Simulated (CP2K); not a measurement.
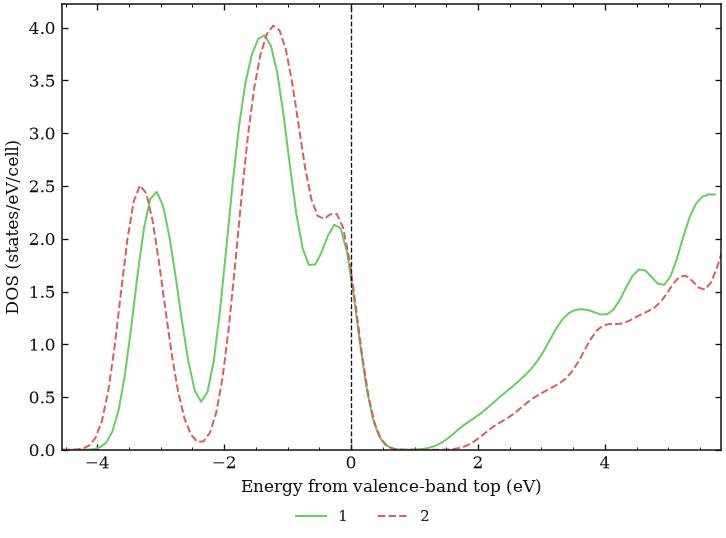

Total densities of states of BaC$_{2}$, space group I4/mmm (No. 139), 3 atoms in the primitive cell (a = 4.407 Å, c = 7.269 Å (tetragonal axes)), by two methods on the same cell. The DOS curves are built from the levels of the k mesh with Gaussians 0.55 eV wide, which also blur the band edges; ripples of that width can come from the mesh. Each is counted from its own valence-band top.

Which curve is which? The methods: PBEsol, r2SCAN.

Answer. 1 is PBEsol; 2 is r2SCAN. PBEsol gives a gap of 1.48 eV and r2SCAN gives a gap of 1.95 eV.

Settings. PBEsol: POTENTIAL_UZH Ba GTH-PBE-q10, C GTH-PBE-q4; TZVP-MOLOPT-PBE-GTH basis, no spin polarisation, no spin-orbit coupling, 9×9×9 k mesh, Fermi-Dirac smearing of 0.05 eV (CP2K 2026.2). r2SCAN: POTENTIAL_UZH Ba GTH-SCAN-q10, C GTH-SCAN-q4; TZVP-MOLOPT-SCAN-GTH basis, no spin polarisation, no spin-orbit coupling, 9×9×9 k mesh, Fermi-Dirac smearing of 0.05 eV (CP2K 2026.2).

Gaps are the smallest over all k points computed. The basis of atomic orbitals isn't converged, which shifts gaps and empty levels. Spin-orbit coupling is left out, which matters for Ba. LDA, GGA and most meta-GGA functionals understate gaps. The cell comes from a database of computed structures, and whether it is the stable form of this composition wasn't checked. PBEsol: the potentials were made for another functional.

Wall-clock times with 3 atoms in the input: PBEsol band structure, 84 s on one thread of Arm Neoverse V2; r2SCAN band structure, 84 s on one thread of Arm Neoverse V1. Launch command: `OMP_NUM_THREADS=1 cp2k.psmp -i bac2_bands.inp -o bac2_bands.out`. This isn't a like-for-like benchmark. The hosts were shared with other jobs, which can slow a run.
